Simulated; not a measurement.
System: Na3YCl6.

```xyz
30
Lattice="-3.5118 6.0826 0.0000 7.0236 0.0000 0.0000 0.0000 0.0000 -18.5816" Properties=species:S:1:pos:R:3 pbc="T T T"
Na    3.5118    2.0275  -16.0901
Na    0.0000    4.0551   -9.8964
Na    0.0000    0.0000   -3.7024
Na    0.0000    4.0551  -15.4846
Na    0.0000    0.0000   -9.2908
Na    3.5118    2.0275   -3.0970
Na    0.0000    0.0000  -14.8792
Na    3.5118    2.0275   -8.6852
Na    0.0000    4.0551   -2.4914
Y     3.5118    2.0275  -12.3878
Y     0.0000    4.0551   -6.1938
Y     0.0000    0.0000    0.0000
Cl    5.6001    2.1653  -13.9986
Cl    2.0883    4.1929   -7.8048
Cl    2.0883    0.1378   -1.6110
Cl    2.3483    3.7671  -13.9986
Cl   -1.1635    5.7947   -7.8048
Cl    5.8601    1.7396   -1.6110
Cl    2.5870    0.1501  -13.9986
Cl   -0.9248    2.1776   -7.8048
Cl    2.5870    4.2052   -1.6110
Cl    0.9248    1.8774  -16.9705
Cl    4.4366    3.9050  -10.7767
Cl    0.9248    5.9325   -4.5830
Cl   -2.3483    4.3430  -16.9705
Cl    4.6753    0.2880  -10.7767
Cl    1.1635    2.3155   -4.5830
Cl    1.4235    5.9448  -16.9705
Cl    1.4235    1.8897  -10.7767
Cl   -2.0883    3.9173   -4.5830
```

Space group R-3; a structure from a database of computed crystals, not necessarily the ambient phase.

The calculation used DFT PBE, scalar-relativistic, plane waves, PAW.

**What can the converged valence pseudo-density and electron localisation function tell about the bonding?**

Y–Cl (2.64 Å): ρ is about 0.33 e/Å³ halfway; the ELF peaks at about 0.85 in the valence shell of Cl, 0.8 Å from its nucleus, and is about 0.25 at the midpoint (a largely ionic contact).
Na–Cl (2.74 Å): ρ at the midpoint is about 0.16 e/Å³; the ELF peaks at about 0.90 in the valence shell of Cl, 0.9 Å from its nucleus, and falls to about 0 next to Na; an ionic contact with no shared pair.
Na–Cl (2.96 Å): ρ is about 0.11 e/Å³ halfway, with its minimum of 0.06 e/Å³ about 1.2 Å from Na; the ELF peaks at about 0.90 in the valence shell of Cl, 0.9 Å from its nucleus, and is about 0.40 at the midpoint; a largely ionic contact.

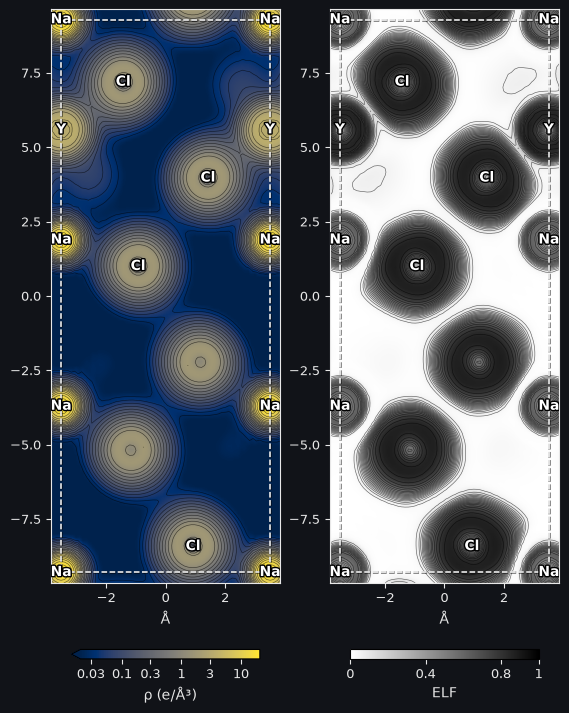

Computed valence pseudo-density and electron localisation function on the (100) plane of the conventional cell, in this order. Atoms just off the plane (Cl, 0.3 Å away) can leave unmarked features too.

Core electrons are frozen (PAW), and the valence fields are smoothed inside the atomic spheres.

Run time: the PBE single point behind this (10 atoms in its input) took 16 s of wall time on 2 threads of Arm Neoverse V2, with a peak memory of 0.73 GiB. Command: `dft run input.yaml --threads 2 --pin off --max-ram 5120MiB --backend cpu --events-out ev --progress --plain --runs-dir out`. The host was shared, and the program was a development build.
